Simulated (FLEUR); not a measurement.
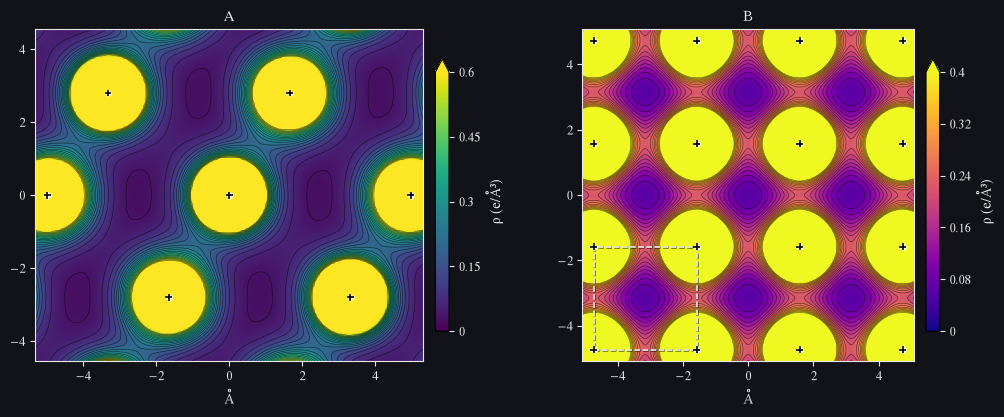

The electron density of 2 systems, each on a plane through atoms (crosses mark nuclei in the plane).

Method: Kohn-Sham DFT of a periodic cell, PBE, all-electron in FLEUR.

System 1: Sb, the (001) plane of the conventional cell. Space group I4/mmm; a structure from a database of computed crystals, not necessarily the ambient phase.

System 2: BiTe, the (110) plane of the conventional cell. Space group R-3m; a structure from a database of computed crystals, not necessarily the ambient phase.

```cif
data_structure
_symmetry_space_group_name_H-M 'P 1'
_symmetry_Int_Tables_number 1
_cell_length_a 4.8454
_cell_length_b 4.8454
_cell_length_c 9.9519
_cell_angle_alpha 90.000
_cell_angle_beta 90.000
_cell_angle_gamma 120.000
_cell_volume 202.35
loop_
_atom_site_label
_atom_site_type_symbol
_atom_site_fract_x
_atom_site_fract_y
_atom_site_fract_z
_atom_site_occupancy
Bi1 Bi 0.33333 0.66667 0.16667 1
Bi2 Bi 0.00000 0.00000 0.50000 1
Bi3 Bi 0.66667 0.33333 0.83333 1
Te1 Te 0.00000 0.00000 0.00000 1
Te2 Te 0.66667 0.33333 0.33333 1
Te3 Te 0.33333 0.66667 0.66667 1
```

Which map belongs to which system?

Panel A is system 2, BiTe: the plane holds Bi and Te. Bi–Te (3.25 Å): ρ at the midpoint is about 0.21 e/Å³. Panel B is system 1, Sb: the plane holds Sb. Sb–Sb (3.15 Å): ρ is about 0.22 e/Å³ halfway.

Of two timed runs behind this (PBE single point), the shorter needed 26 s of wall time and the longer 47 s, on one thread of Arm Neoverse V1 or Arm Neoverse V2. Launch command of the longer: `inpgen -f crystal.txt -profile veryFastHighL; fleur_MPI`. The hosts were shared with other jobs, which can slow a run.
